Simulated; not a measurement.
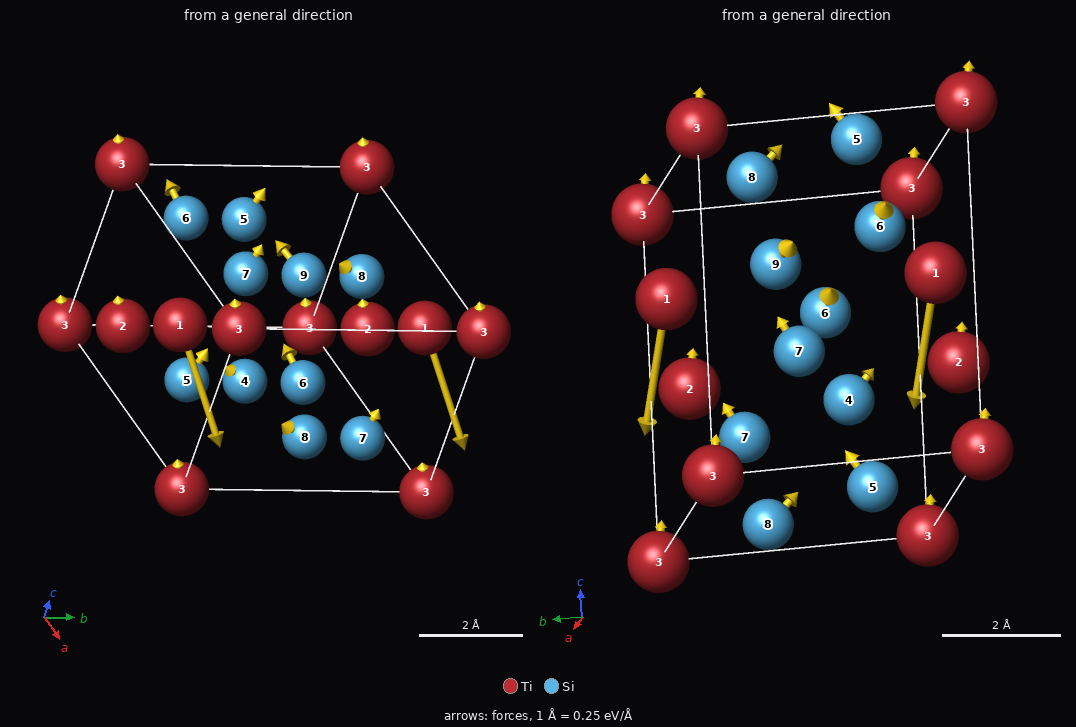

The crystal in a spheres-only representation, seen from two general directions. The simulation cell is outlined; an atom on or near a face, edge or corner is repeated at each equivalent position. The arrows are the computed forces on the atoms.

System: TiSi$_{2}$. Results below were computed with DFT PBE, scalar-relativistic, plane waves, PAW; the settings were a cutoff energy of 420 eV, 12×12×8 k-points, Gaussian smearing of 0.15 eV, no spin polarisation.

Are the forces small enough to call this converged?

Answer. No. The atoms still feel forces of up to about 0.52 eV/Å, far above a usual threshold of 0.01 to 0.03 eV/Å.

Which atom is pushed hardest?

Answer. Ti1, about 0.52 eV/Å.

The cell started as a structure listed in the Materials Project. The cell was then strained or its atoms displaced on purpose. It was the input of a calculation with the program.

Time and hardware: the PBE single point behind this (9 atoms in its input) needed 39 s of wall time on one thread of AMD EPYC 9R45 (Zen 5), with a peak memory of 1.3 GiB. The host was shared, and the program was a development build.
